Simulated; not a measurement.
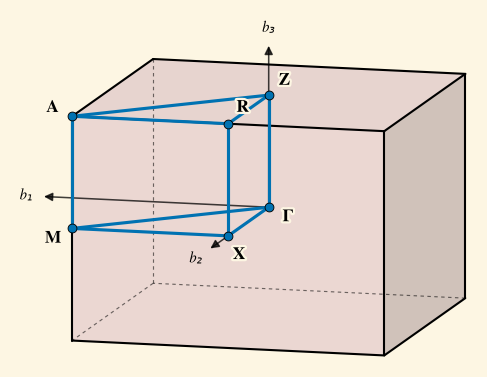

Crystal: SnTe2Pb, coordinates from a relaxation with the program, DFT PBE, scalar-relativistic, plane waves, PAW. The first Brillouin zone and its special points. Symmetry computed with spglib at a tolerance of 0.002 Å; standard conventional cell.

Space group P4/mmm, No. 123; a = 4.593 Å, b = 4.593 Å, c = 6.493 Å, α = 90.00°, β = 90.00°, γ = 90.00°.

Labels and path follow the convention of Hinuma et al. (2017), as computed by seekpath; the arrows show the directions of the reciprocal primitive vectors b₁, b₂, b₃, in which coordinates are given; lengths include the factor 2π.

Q: List the special points with their coordinates and distances from Γ.

A:
```json
{"point": "Γ", "k₁": "0", "k₂": "0", "k₃": "0", "length of k (1/Å)": "0.000"}
{"point": "Z", "k₁": "0", "k₂": "0", "k₃": "1/2", "length of k (1/Å)": "0.484"}
{"point": "M", "k₁": "1/2", "k₂": "1/2", "k₃": "0", "length of k (1/Å)": "0.967"}
{"point": "A", "k₁": "1/2", "k₂": "1/2", "k₃": "1/2", "length of k (1/Å)": "1.082"}
{"point": "R", "k₁": "0", "k₂": "1/2", "k₃": "1/2", "length of k (1/Å)": "0.838"}
{"point": "X", "k₁": "0", "k₂": "1/2", "k₃": "0", "length of k (1/Å)": "0.684"}
```

Q: What is the zone's volume?

A: (2π)³ over the primitive cell's volume of 136.99 Å³: 1.81 Å⁻³.

Run time: a run of the PBE cell relaxation behind this (4 atoms in its input) needed 54 s on one thread of Intel Xeon Platinum 8488C (Sapphire Rapids). Launch command: `dft run input.yaml --threads 1 --pin off --max-ram 2560MiB --backend cpu --events-out ev --progress --plain --runs-dir out`. The host was shared with other jobs. The program was a development build.
